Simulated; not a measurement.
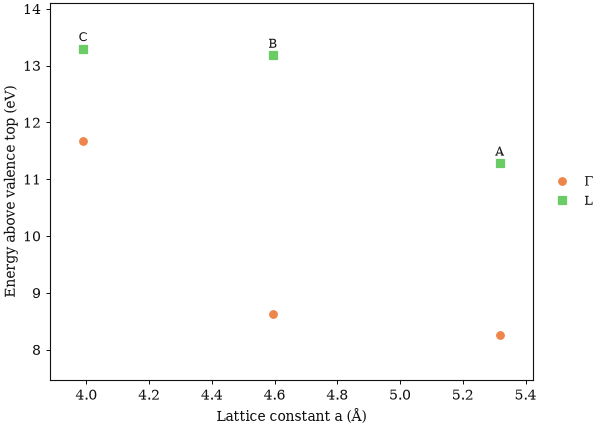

Lowest conduction level at each named k point, counted from the valence-band top at Γ, for three rocksalt crystals against the lattice constant, each in a cell relaxed with r2SCAN. All by the program with HSE06, without spin-orbit coupling, no moments; potentials: built-in PAW set.

> Which letter is which compound? They are KF, LiF and NaF.

A is KF; B is NaF; C is LiF.

> How does the value at Γ change from Li to K?

LiF 11.68, NaF 8.63 and KF 8.26 eV: it falls at each step to the heavier element.

> With the valence top at Γ, which of these have their lowest conduction level there too?

LiF, NaF and KF (direct among these points).

```
compound  a (Å)  k mesh  Γ (eV)  L (eV)
     LiF  3.990   8×8×8   11.68   13.30
     NaF  4.594   6×6×6    8.63   13.18
      KF  5.318   6×6×6    8.26   11.28
```

The PAW data sets were made with another functional.

Cost: 3 timed runs behind this (HSE06 single point; inputs of 2 atoms) took 14 to 24 s of wall time each, on 2 to 4 threads of Arm Neoverse N1 or Arm Neoverse V1 (where recorded). Some hosts were shared with other jobs. The program was a development build.
